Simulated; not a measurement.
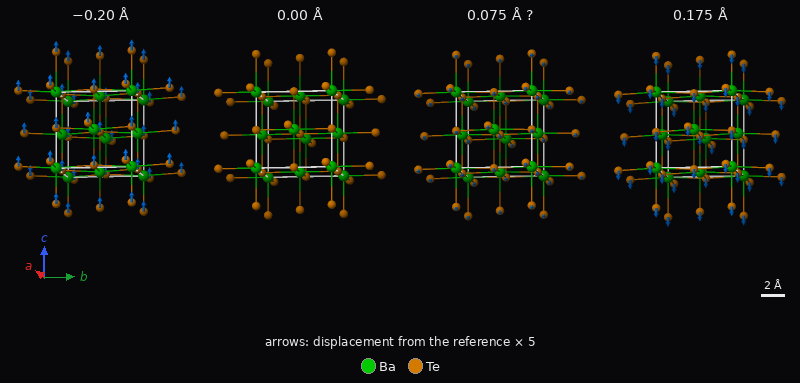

A crystal of BaTe (Fm-3m): the whole Te sublattice is shifted rigidly, towards the nearest copy of atom 1 (Ba) at 3.410 Å, all else fixed. The picture is a ball-and-stick view of the conventional cell (4 times the calculation's cell), seen along the a axis, with a slight tilt. Blue arrows: displacements from the reference. Lengths and directions refer to the drawn axes.

Level of theory: DFT PBE, scalar-relativistic, plane waves, PAW. Settings: plane-wave cutoff 420 eV; k-point mesh 8 × 8 × 8; occupations gaussian; smearing width 0.05 eV; no spin polarisation. Energies (free energies at the smearing named) are counted from the cell as listed in its source, which wasn't relaxed.

```
displacement (Å)  E − E(ref) (meV/cell)
          −0.200                   61.9
          −0.100                   14.8
           0.000                    0.0
           0.050                    3.7
           0.075                      ?
           0.125                   23.4
           0.150                   34.0
           0.175                   46.8
```

### Estimate the missing energy from the other rows, and compare with the calculation.

A straight line between the two neighbours gives 10.3 meV/cell. A cubic through the four nearest rows (0.000, 0.050, 0.125, 0.150) gives, with Lagrange weights, (−0.1000)(0.0) + (0.7500)(3.7) + (0.6000)(23.4) + (−0.2500)(34.0) = 8.3 meV/cell. The calculation gives 8.3 meV/cell, so the cubic is right to the digits shown and the straight line 2.0 meV/cell too high, as the curve bends upwards here.

The whole profile:

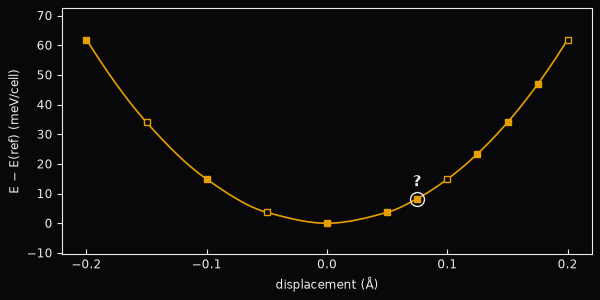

Timing: 8 of the runs behind this (PBE single point; inputs of 2 atoms) took 5.9 to 9.9 s of wall time each (median 8.3 s), on one thread (processor not recorded). Launch command: `dft run input.yaml --threads 1 --pin off --max-ram 1228MiB --backend cpu --events-out ev --progress --plain --runs-dir out`. The program was a development build.
